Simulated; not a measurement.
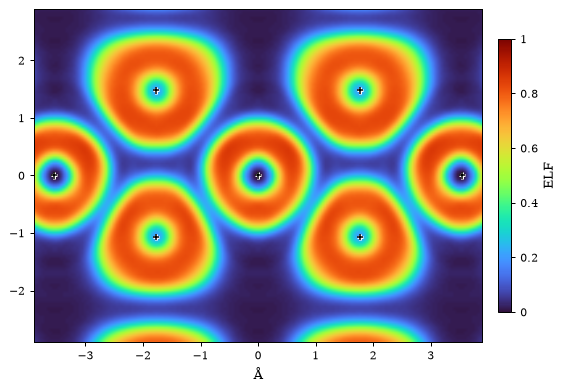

The electron localisation function on a plane through atoms (crosses mark nuclei in the plane).

All numbers below come from an electronic-structure code, DFT r2SCAN, scalar-relativistic, plane waves, PAW.

Candidates:
A. AlP, a = 5.48 Å, b = 5.48 Å, c = 5.48 Å, α = 90.00°, β = 90.00°, γ = 90.00°. Space group F-43m.
B. Be5Au, a = 6.10 Å, b = 6.10 Å, c = 6.10 Å, α = 90.00°, β = 90.00°, γ = 90.00°. Space group F-43m; computed without spin polarisation.
C. ZrO2, a = 3.55 Å, b = 3.55 Å, c = 5.09 Å, α = 90.00°, β = 90.00°, γ = 90.00°. Space group P4₂/nmc; a cell that goes back to a database of computed crystals (as listed there, or changed since), not necessarily the ambient phase; computed pressure about 12 GPa in this cell.

### Which system is this?

Candidate C: ZrO2 on the (100) plane of the conventional cell, which holds Zr and O. Zr–O (2.07 Å): the ELF peaks at about 0.85 in the valence shell of O, 0.6 Å from its nucleus, and drops to about 0.25 between the two atoms; no shared electron pair shows on this line. Zr–O (2.31 Å): the ELF peaks at about 0.85 in the valence shell of O, 0.6 Å from its nucleus, and drops to about 0.10 between the two atoms (no shared electron pair shows on this line).

Time and hardware: 3 timed runs behind this (inputs of 2 to 6 atoms) took 7.1 to 84 s of wall time each, on 1 to 2 threads of Arm Neoverse V1 or Intel Xeon Platinum 8259CL (Skylake/Cascade Lake). The hosts were shared, so the times are rough. The program was a development build.
